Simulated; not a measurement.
Consider ZrZnN₂.

```yaml
crystal:
  lattice:
    - [3.29484, 0.00000, 0.00000]
    - [-1.64742, 2.85341, 0.00000]
    - [0.00000, 0.00000, 5.31066]
  atoms:
    - { symbol: Zr, position: [0.00000, 0.00000, 0.00273] }
    - { symbol: Zn, position: [0.66667, 0.33333, 0.45072] }
    - { symbol: N, position: [0.33333, 0.66667, 0.25858] }
    - { symbol: N, position: [0.66667, 0.33333, 0.81794] }
```

Space group P3m1; a cell that goes back to a database of computed crystals (as listed there, or changed since), not necessarily the ambient phase.

Theory: DFT PBE, scalar-relativistic, plane waves, PAW.

**What will maps of the valence pseudo-density and electron localisation function show?**

Zn–N (1.95 Å): the density is about 0.7 e/Å³ at the midpoint; the ELF peaks at about 0.80 in the valence shell of N, 0.6 Å from its nucleus, and is about 0.35 at the midpoint.
Zr–N (2.14 Å): the density is about 0.68 e/Å³ at the midpoint; the ELF peaks at about 0.80 in the valence shell of N, 0.6 Å from its nucleus, and drops to about 0.25 between the two atoms (no shared electron pair shows on this line).
Zn–N (2.16 Å): ρ is about 0.45 e/Å³ halfway; the ELF peaks at about 0.80 in the valence shell of N, 0.7 Å from its nucleus, and is about 0.25 at the midpoint: no shared electron pair shows on this line.
Zr–N (2.34 Å): ρ at the midpoint is about 0.43 e/Å³; the ELF peaks at about 0.80 in the valence shell of N, 0.6 Å from its nucleus, and drops to about 0.20 between the two atoms; no localised pair shows between them.

**Does the calculation give a band gap?**

It is gapped, with a Kohn–Sham gap of 2.1 eV at the computed k-points (the band edges may lie off the mesh, which would make the gap smaller).

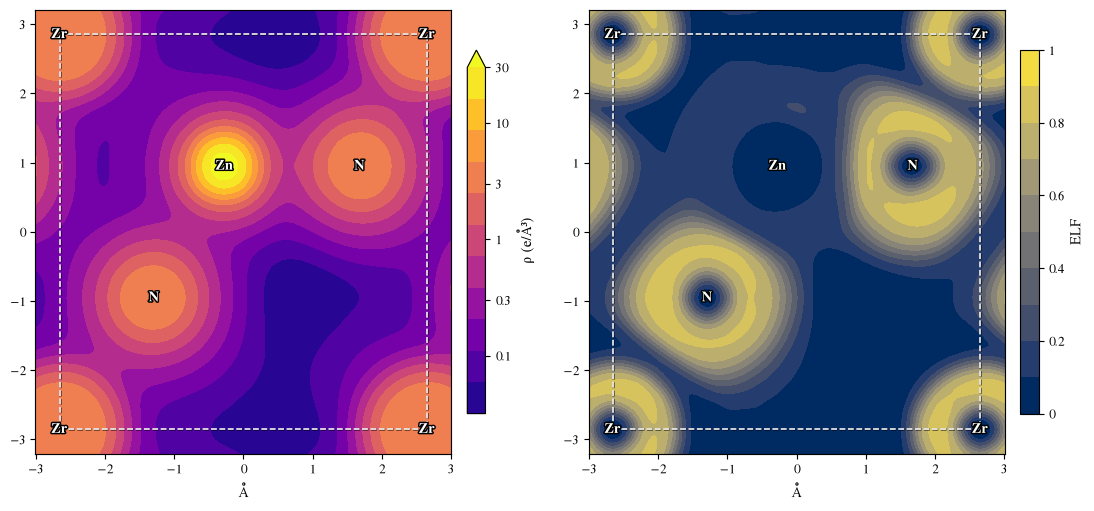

Computed valence pseudo-density and electron localisation function on the (110) plane of the conventional cell, in this order. 

Run time: the PBE cell relaxation behind this (4 atoms in its input) needed 38 s of wall time on 2 threads of Arm Neoverse V2. Command: `dft run input.yaml --threads 2 --pin off --max-ram 5120MiB --backend cpu --events-out ev --progress --plain --runs-dir out`. The host was shared with other jobs. The program was a development build.
